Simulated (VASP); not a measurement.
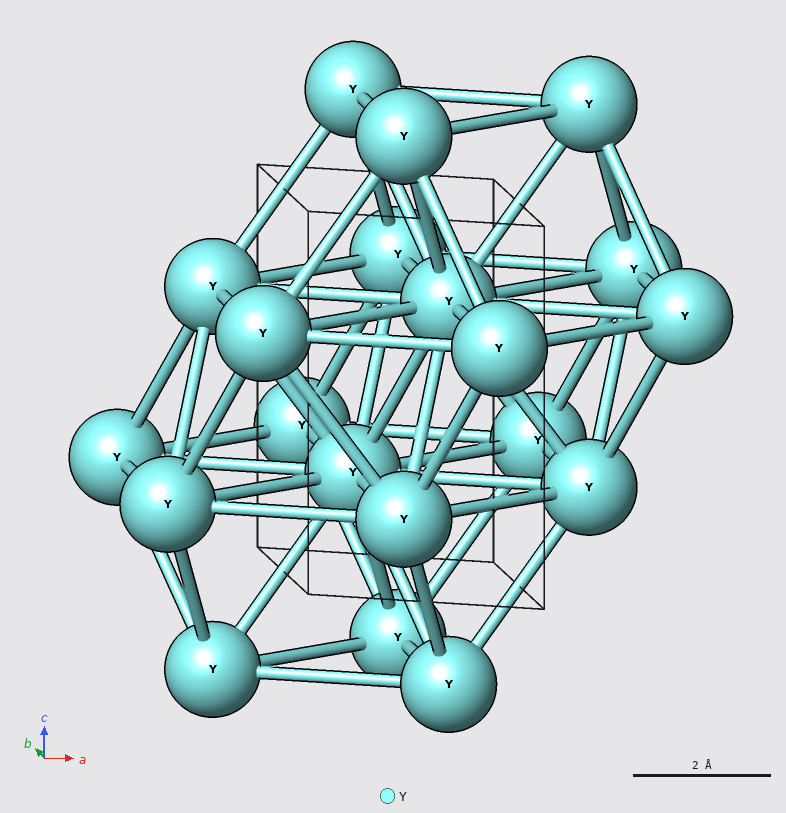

Y, hexagonal close-packed (Mg type), space group P6₃/mmc (No. 194), a = 3.647 Å, b = 3.647 Å, c = 5.731 Å, α = 90.00°, β = 90.00°, γ = 120.00°. Ball-and-stick drawing of the structure, looking slightly off an axis. Atoms at the boundary of the conventional unit cell (the box) are drawn once for each face, edge or corner they touch. Outside the box, the atoms bonded to those within are drawn. This one geometry was run with nine functionals. The cell is a structure as deposited in the Crystallography Open Database.

Alike in all runs: VASP 6.6.1; cutoff 520 eV; k mesh 8 × 8 × 5 on the run's cell of 2 atoms; occupations fermi-dirac, width 0.05 eV; no spin polarisation; no spin-orbit coupling. LDA runs use LDA potentials, the others PBE ones. All runs are metallic.

| level | pressure (GPa) |
| --- | --- |
| LDA | -3.9 |
| BLYP | 0.8 |
| revPBE | 0.9 |
| SCAN | 0.4 |
| AM05 | ? |
| r2SCAN | 0.7 |
| RPBE | 1.3 |
| TPSS | -0.8 |
| PBE | -0.2 |

What does AM05 give?

Pressure -1.7 GPa. That is between LDA and TPSS in pressure.

Order the levels by the equilibrium volume that these pressures point to, smallest first.

LDA (-3.9 GPa), AM05 (-1.7 GPa), TPSS (-0.8 GPa), PBE (-0.2 GPa), SCAN (0.4 GPa), r2SCAN (0.7 GPa), BLYP (0.8 GPa), revPBE (0.9 GPa), RPBE (1.3 GPa). A higher pressure at one volume points to a larger equilibrium volume, as long as the bulk moduli are alike; rows a few tenths of a GPa apart can't be told apart.

Caveat: rows whose functional differs from that of their potentials carry a shift in pressure and volume, which can reorder them.

Timing: 9 timed runs behind this (inputs of 2 atoms) took 64 s to 5.3 min of wall time each (median 78 s), on one MPI rank of AMD EPYC 9R45 (Zen 5). Among them: LDA band structure, 64 s; revPBE band structure, 72 s; RPBE band structure, 72 s; BLYP band structure, 94 s; TPSS band structure, 5 min; SCAN band structure, 5.3 min. Launch command: `mpirun -np 1 vasp_std > vasp.out`. The times give a sense of scale, and aren't a controlled comparison. The hosts were shared, so the times are rough.
